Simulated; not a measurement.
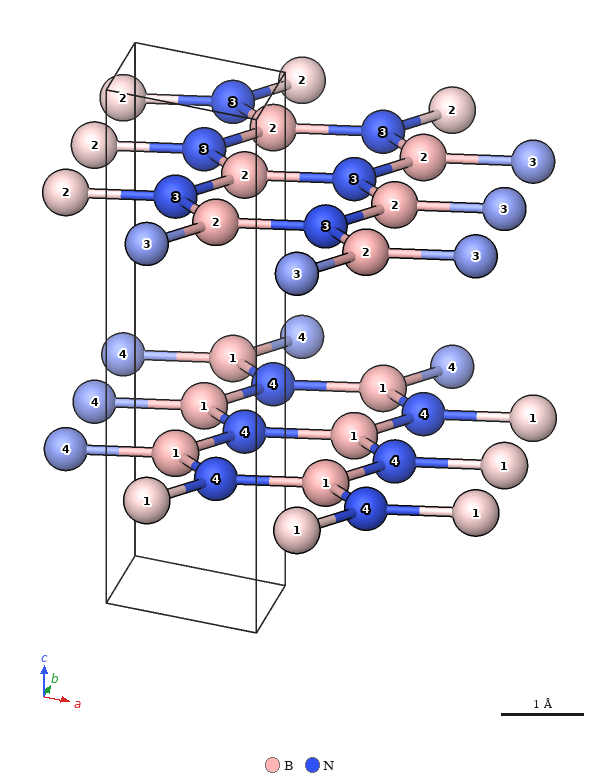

Fig. 1: The structure as given in the input (ball-and-stick view of the cell of the calculation, repeated 2 × 3 × 1, seen at an oblique angle; neighbours outside the cell are drawn fainter; atoms are numbered from 1 in the order of the input). Near neighbours in the crystal (not all of them lie inside the picture): B has 3 N at 1.36 Å; N has 3 B at 1.36 Å.

**Band-structure calculation, with input and output: BN (part 1 of 2)**

BN (P6₃/mmc, 4 atoms in the cell), computed with DFT, HSE06, plane waves, PAW, no spin polarisation (unnamed code).

The structure derives from an entry of the Crystallography Open Database. The geometry comes from this level: r2scan-rvv10 (a point of a series of strains). It belongs to a series of runs on one base structure; here: epitaxial_xy strain -5.5%. Figures and captions count atoms from 1; the log counts them from 0 in places.

### The program's output
```
Warning: output.stress: scf.convergence.dr2_threshold = 1e-7 eV (the SCF's general default) is looser than the 4e-10 eV advised for a printed stress (1e-10 eV for each atom of the cell: 4). What an SCF threshold leaves in a stress goes as its square root, and in the free energy as the threshold itself, and one threshold admits the most on a small cell: of the crystals measured, under no hybrid functional and no lock of the moments, on runs that ended without the residual-converged pass, on stresses that held no estimate of that error, the worst erred by over 100 MPa in a component at 1e-7 eV an atom and by under 5 at 1e-10. Set scf.convergence.dr2_threshold to 4e-10 eV or tighter. The threshold is an SCF's pass mark: one that does not reach it within its budget of iterations ends unconverged, or closes short of it on a stop that the run arms, and scf.convergence.dr2_threshold's page says what that costs each kind of run
Warning: output.stress: scf.exx.energy_threshold = 1e-6 eV is looser than the 4e-8 eV advised for a stress under a hybrid functional (1e-8 eV for each atom of the cell: 4). Every SCF of the exchange loop can meet its threshold on dr2 while the loop round them stops early: no threshold on dr2 bounds what that leaves in the stress. Set scf.exx.energy_threshold to 4e-8 eV or tighter. The threshold is the loop's pass mark: a loop that does not reach it within its budget of cycles ends unconverged, and scf.exx.energy_threshold's page has the law
scf.n_extra_bands = 5 over 8 filled bands (N_el = 16.0): the run solves 13 bands
Engine: dft, x86_64-unknown-linux-gnu
Pseudopotentials: kind: paw
Pseudopotential: B, paw, valence charge 3, recommended cutoff 420 eV (normal), B.paw
Pseudopotential: N, paw, valence charge 5, recommended cutoff 420 eV (normal), N.paw
Functional definition: HSE06
  parameter a = 0.25
  parameter omega = 0.11/bohr
  exchange = pbe_x - a*pbe_x_sr(omega) + a*exact_x_sr(omega)
  correlation = pbe_c
davidson cushion auto → on  (no smearing: the cushion is to keep the highest requested band from converging to the state above it; pin scf.eigensolver.cushion to override)
Crystal: 4 atoms, lattice volume = 31.570 Å³
Basis set: ecut = 420 eV, 585 PW (Γ), exchange–correlation on 32×32×90 points (8 copies of the dense FFT grid, shifted against one another)
Bands: 13, of which v1, the nominal top of the filled ones, is band 8 counted from 1 (7 counted from 0)
Symmetry: 24 space group operations
Space group: P63/mmc (ITA 194), of the structure as read, at distance tolerance 3.2e-5 Å
k-points: 36 of 324
Non-local potential: B, projectors of the file, l = 0: 2, l = 1: 2, l = 2: 1
Non-local potential: N, projectors of the file, l = 0: 2, l = 1: 2, l = 2: 1
PAW form: soft (Blöchl's): semilocal exchange-correlation on the pseudo side does not see the compensation charge
PAW frozen core: B, regenerated for the run's functional, and the local potential with it (the file was generated under x = pbe(κ = 0.804, μ = 0.2195149727645171), c = pbe(β = 0.06672455060314922))
PAW frozen core: N, regenerated for the run's functional, and the local potential with it (the file was generated under x = pbe(κ = 0.804, μ = 0.2195149727645171), c = pbe(β = 0.06672455060314922))
PAW one-centre angular grid: B, 110 points (default); XC on 64 Gauss nodes
PAW one-centre angular grid: N, 110 points (default); XC on 64 Gauss nodes
Initial density: superposition of atomic densities (neutral atoms: chi_scale 0, normalization atom), corrected by the library's trained network
Initial wavefunctions: pseudopotential atomic-orbital guess
Functional: x = pbe(κ = 0.804, μ = 0.2195149727645171), c = pbe(β = 0.06672455060314922), warm-up for x = pbe(κ = 0.804, μ = 0.2195149727645171) + 0.25 (exact − pbe) at short range (hse, ω = 0.20786987370883472 Å⁻¹), c = pbe(β = 0.06672455060314922); HSE06 as pw.x's `hse` composes it (authors' and Libxc's form: `xc: wpbeh`)
SCF iter   1: F=—  HF=-1083.811426 eV  |F-HF|=—  |Δ(HF+E_count)|=         —  Δρ=5.38e-3  dr2=5.31e-3  ethr=1.77e-3  ⟨swp⟩=6.9  Hψ=2425  notcnv=0
preconditioner: auto → none  [insulator: Δε(μ)=4.684 eV  Ē_g=18.054 eV  n_scr=4 (ndim 8)  ℏωp=26.4 eV  f_vac=0.018]
SCF iter   2: F=-1083.811313 eV  HF=-1083.811070 eV  |F-HF|=2.44e-4  |Δ(HF+E_count)|=   3.56e-4  Δρ=2.33e-3  dr2=7.06e-4  ethr=3.32e-5  ⟨swp⟩=3.4  Hψ=1245  notcnv=0
SCF 1 stopped early in 2 iterations: F = -1083.811313 eV  dr2 = 7.06e-4
  greatest PAW one-centre occupation: 0.820 electrons in one spin orbital (limit 2), on the N atom at site 3 (counted from 0), in its partial waves of l = 0
Initial density: handed on by an earlier stage of this run
Initial wavefunctions: those handed on with the density
Functional: x = pbe(κ = 0.804, μ = 0.2195149727645171) + 0.25 (exact − pbe) at short range (hse, ω = 0.20786987370883472 Å⁻¹), c = pbe(β = 0.06672455060314922); HSE06 as pw.x's `hse` composes it (authors' and Libxc's form: `xc: wpbeh`)
Exchange kernel: α = 0.2500, screened, ω = 0.2079 Å⁻¹, Wigner–Seitz truncation, v(0) = 1046.1637 eV·Å³, q-mesh 9×9×4, nearest image of the exchange supercell L = 21.28 Å, pair-density grid 15×15×32, without the augmentation charges, whose exchange is taken in its separable form by FFT convolution over the k-point mesh (sized by the pseudopotential files, 15×15×45 at the most), smooth part of the exact exchange by density-matrix convolution
Frozen-core exchange: fock
SCF iter   1: F=—  HF=-1084.224330 eV  |F-HF|=—  |Δ(HF+E_count)|=         —  Δρ=8.06e-3  dr2=1.18e-2  ethr=4.41e-5  ⟨swp⟩=5.4  Hψ=2077  notcnv=0
preconditioner: auto → none  [insulator: Δε(μ)=6.008 eV  Ē_g=20.447 eV  n_scr=4 (ndim 8)  ℏωp=26.4 eV  f_vac=0.017]
SCF iter   2: F=—  HF=-1084.220257 eV  |F-HF|=—  |Δ(HF+E_count)|=   4.07e-3  Δρ=3.53e-3  dr2=1.95e-3  ethr=4.41e-5  ⟨swp⟩=2.7  Hψ=1128  notcnv=0
SCF iter   3: F=—  HF=-1084.224492 eV  |F-HF|=—  |Δ(HF+E_count)|=   4.24e-3  Δρ=1.39e-3  dr2=4.72e-4  ethr=8.92e-6  ⟨swp⟩=3.0  Hψ=1228  notcnv=0
iter 4 solved again at ethr=9.59e-8 eV; its pass at ethr=2.76e-6 eV (dr2=1.53e-5 eV) is discarded
SCF iter   4: F=—  HF=-1084.224363 eV  |F-HF|=—  |Δ(HF+E_count)|=   1.29e-4  Δρ=3.03e-4  dr2=2.34e-5  ethr=9.59e-8  ⟨swp⟩=2.9  Hψ=2389  notcnv=0
SCF iter   5: F=—  HF=-1084.224417 eV  |F-HF|=—  |Δ(HF+E_count)|=   5.38e-5  Δρ=1.68e-4  dr2=6.00e-6  ethr=9.59e-8  ⟨swp⟩=3.3  Hψ=1354  notcnv=0  defer=1
SCF iter   6: F=-1084.224416 eV  HF=-1084.224416 eV  |F-HF|=6.79e-7  |Δ(HF+E_count)|=   1.21e-6  Δρ=4.14e-5  dr2=8.72e-7  ethr=3.40e-8  ⟨swp⟩=2.1  Hψ=1084  notcnv=0
SCF 2 stopped early in 6 iterations: F = -1084.224416 eV  dr2 = 8.72e-7
  greatest PAW one-centre occupation: 0.823 electrons in one spin orbital (limit 2), on the N atom at site 3 (counted from 0), in its partial waves of l = 0
hybrid outer 1: dexx = +5.216e-3 eV, tail = 1.18e-5 eV
Exchange kernel: α = 0.2500, screened, ω = 0.2079 Å⁻¹, Wigner–Seitz truncation, v(0) = 1046.1637 eV·Å³, q-mesh 9×9×4, nearest image of the exchange supercell L = 21.28 Å, pair-density grid 15×15×32, without the augmentation charges, whose exchange is taken in its separable form by FFT convolution over the k-point mesh (sized by the pseudopotential files, 15×15×45 at the most), smooth part of the exact exchange by density-matrix convolution
Frozen-core exchange: fock
SCF iter   1: F=—  HF=-1084.224496 eV  |F-HF|=—  |Δ(HF+E_count)|=         —  Δρ=4.66e-5  dr2=3.67e-7  ethr=3.70e-7  ⟨swp⟩=2.7  Hψ=1129  notcnv=0
preconditioner: auto → none  [insulator: Δε(μ)=6.012 eV  Ē_g=20.468 eV  n_scr=4 (ndim 8)  ℏωp=26.4 eV  f_vac=0.020]
SCF iter   2: F=—  HF=-1084.224496 eV  |F-HF|=—  |Δ(HF+E_count)|=   5.50e-8  Δρ=1.18e-5  dr2=2.15e-8  ethr=2.22e-9  ⟨swp⟩=3.4  Hψ=1526  notcnv=0  defer=1
SCF iter   3: F=-1084.224496 eV  HF=-1084.224496 eV  |F-HF|=1.05e-9  |Δ(HF+E_count)|=   6.45e-9  Δρ=3.04e-6  dr2=7.14e-9  ethr=9.44e-11  ⟨swp⟩=3.1  Hψ=1373  notcnv=0
SCF 3 converged in 3 iterations: F = -1084.224496 eV  dr2 = 7.14e-9
  Residual-converged pass: ⟨swp⟩=3.0  Hψ=1075  notcnv=0  max |occ|·‖R‖ = 2.4e-6 eV (tolerance 2.4e-6 eV)  dr2=7.17e-9  dr2_onsite=1.83e-10  max |Δocc| = 0.0e0
```

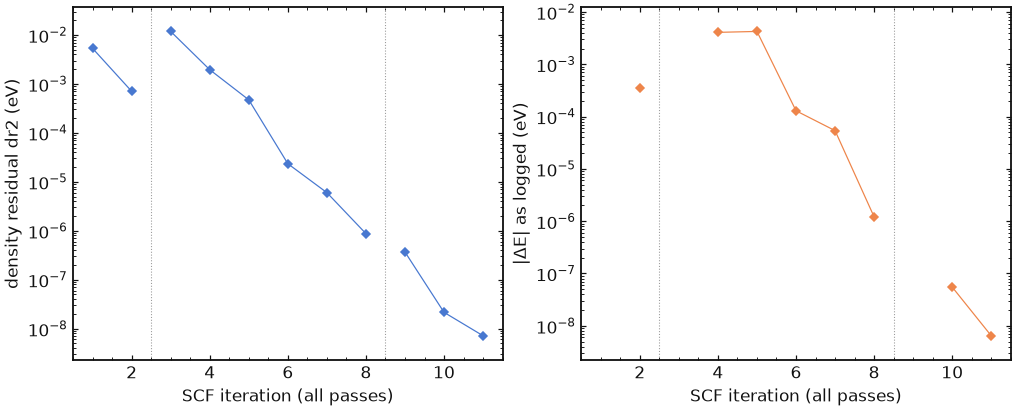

Fig. 2: Convergence of the self-consistent field: density residual dr2 and size of the energy change against the SCF iteration. The run starts with a semilocal functional; after that each stretch between dotted lines is one SCF of the hybrid functional between two exact rebuilds of the exchange operator by the outer loop. Early passes are stopped at a loose threshold. The passes take 2, 6 and 3 iterations.

```
hybrid outer 2: dexx = +1.358e-7 eV, tail = 1.78e-8 eV, Δε = 2.02e-3 eV (about 1.03e-4 eV left of the loop's levels)
the search or the solves at the SCF's close seem to have found levels that the self-consistency loop had missed (the run counts 3). By its estimate they hold under 1e-12 electrons; where the run keeps them, the occupations were computed again with them
NSCF: frozen V_eff on 8 k-points
hybrid SCF converged: 2 outer / 9 inner (+2 warm-up), last move |dexx| = 1.36e-7 eV, tail = 1.78e-8 eV
Stability not checked: this state was not tested for a lower state beside it, because the functional holds exact exchange (a hybrid, or Hartree-Fock), whose exchange loop this test does not read (fock_operator; see scf.lower_state_search)
Free energy (F): -1084.224496 eV
Frozen-core exchange: fock
Harris-Foulkes:  -1084.224496 eV  (|F-HF|=1.05e-9)
Internal energy: -1084.224496 eV  (E = F + TS)
E sigma→0 (E₀):  -1084.224496 eV
Fermi energy:    5.207399 eV
--- Per-component energies (eV) ---
  E_band       = -50.582296
  E_kinetic    = 385.822458
  E_local      = -712.645748  (includes V_loc(G=0)·N_el)
  E_nonlocal   = 118.443639
  E_hartree    = 233.496838
  E_xc         = -152.639247
  E_vxc        = -187.712035  (∫ρ·V_xc dr)
  E_exx        = -40.324435  (= α·E_x^exact, valence–valence)
  E_paw        = -412.247204  (= ΣΔE_a)
  E_vpaw       = -40.836746  (= ΣTr[D̂ρ^β])
  E_aug_tail   = 0.000216  (compensation charges beyond the density's cutoff)
  E_ewald      = -504.061607
  E_core_change = -0.069406  (= ΣΔE_core)
  E_smearing   = -0.000000  (= −TS)
  E_closure    = -0.000000  (closes the sum)
  Σ components = -1084.224496   (vs F -1084.224496, Δ=0.00e0)
--- Forces (eV/Å), atoms counted from 1 ---
  atom   1  B     -0.00000000    -0.00000000     0.00000000
  atom   2  B      0.00000000     0.00000000    -0.00000000
  atom   3  N     -0.00000000    -0.00000000     0.00000000
  atom   4  N      0.00000000     0.00000000    -0.00000000
  max |Σ_I F_I| component: 2.96e-16 eV/Å
--- Stress (GPa, compression-positive) ---
       78.502711       0.000000      -0.000000
        0.000000      78.502711      -0.000000
       -0.000000      -0.000000       3.443191
  P = ⅓ Tr σ = 53.4829 GPa (534.829 kbar)
--- Band table (eV; the first three rows and the last of 36) ---
  k-point 0: bands = ["-15.5575", "-15.2232", "-2.6423", "-0.2908", "3.8133", "3.8133", "3.8500", "3.8500", "11.6391", "17.9082", "20.0749", "20.0749", "20.2084"]
  k-point 1: bands = ["-15.5112", "-15.2750", "-2.3508", "-0.7069", "3.8185", "3.8185", "3.8439", "3.8439", "12.4460", "16.7234", "20.0939", "20.0939", "20.1881"]
  k-point 2: bands = ["-15.3958", "-15.3958", "-1.5873", "-1.5873", "3.8312", "3.8312", "3.8312", "3.8312", "14.4377", "14.4377", "20.1406", "20.1406", "20.1406"]
  k-point 35: bands = ["-10.6938", "-10.6938", "-4.5975", "-4.5975", "-2.9940", "-2.9940", "5.2074", "5.2074", "11.7101", "11.7101", "19.1068", "19.1068", "22.5318"]
```

Timing: the HSE06 single point behind this (4 atoms in its input) took 71 s on 4 threads of Intel Xeon at 2.7 GHz, with a peak memory of 1.2 GiB. The command was `dft run input.yaml --threads 4 --pin off --max-ram 4608MiB --backend cpu --events-out ev --progress --plain --runs-dir out`. The host was shared with other jobs. The unnamed code was a development build.
